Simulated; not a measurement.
Start from this file.

```xyz
16
Lattice="5.3714 0.0000 0.0000 0.0000 5.8629 0.0000 0.0000 0.0000 9.3395" Properties=species:S:1:pos:R:3 pbc="T T T"
Ge    2.6857    0.0000    2.5807
Ge    0.0000    0.0000    2.0891
Ge    2.6857    4.5305    0.0000
Ge    2.6857    1.3324    0.0000
Ge    2.6857    2.9315    7.2504
Ge    0.0000    2.9315    6.7588
Ge    2.6857    1.5990    4.6698
Ge    2.6857    4.2639    4.6698
Ge    0.0000    0.0000    7.2504
Ge    2.6857    0.0000    6.7588
Ge    0.0000    4.5305    4.6698
Ge    0.0000    1.3324    4.6698
Ge    0.0000    2.9315    2.5807
Ge    2.6857    2.9315    2.0891
Ge    0.0000    1.5990    0.0000
Ge    0.0000    4.2639    0.0000
```

### Give a crystallographic description of this input.

The element is germanium. The symmetry is that of Fmmm (No. 69), on a face-centred orthorhombic lattice. The cell holds 16 atoms. Within bonding distance, the neighbour counts come to Ge 7 to 8 (mean 7.5).

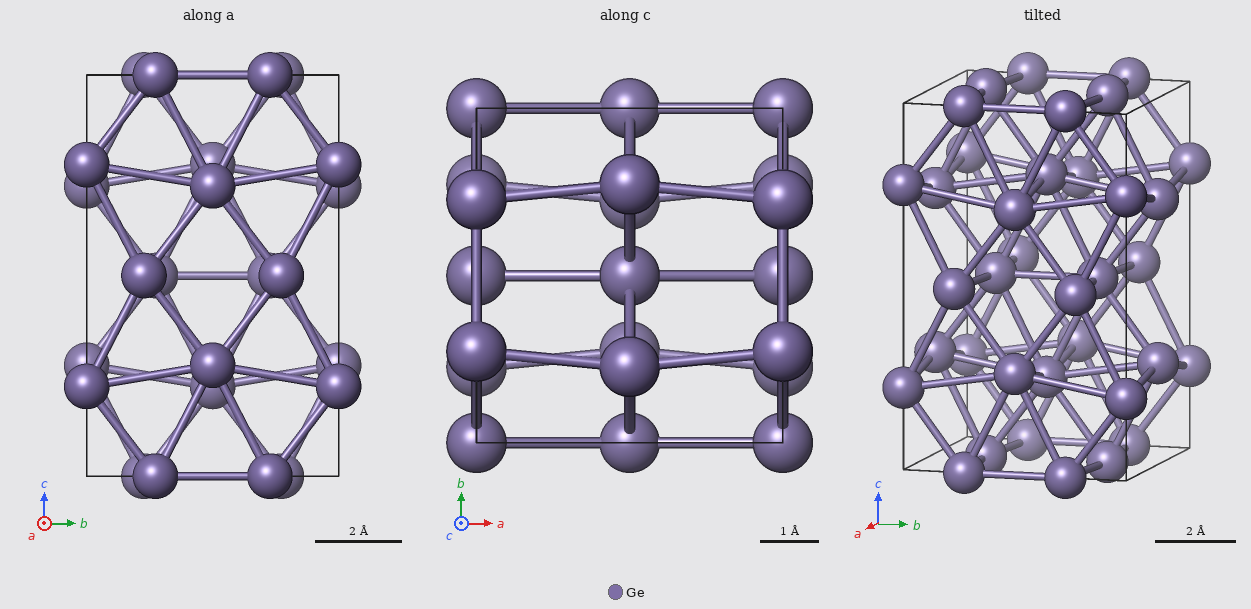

A ball-and-stick picture of a crystal structure, seen along the a axis, along the c axis and slightly off an axis. Thin lines show the conventional unit cell, with boundary atoms drawn in all their periodic places.

The initial geometry was a structure listed in the Materials Project. The cell was then strained or its atoms displaced on purpose. It went into a calculation with the program.

The PBEsol single point behind this (4 atoms in its input) took 90 s of wall time on one thread of Intel Xeon Platinum 8259CL (Skylake/Cascade Lake), with a peak memory of 0.95 GiB. The command was `dft run input.yaml --threads 1 --pin off --max-ram 2560MiB --backend cpu --events-out ev --progress --plain --runs-dir out`. The host was shared, so the time is rough. The program was a development build.
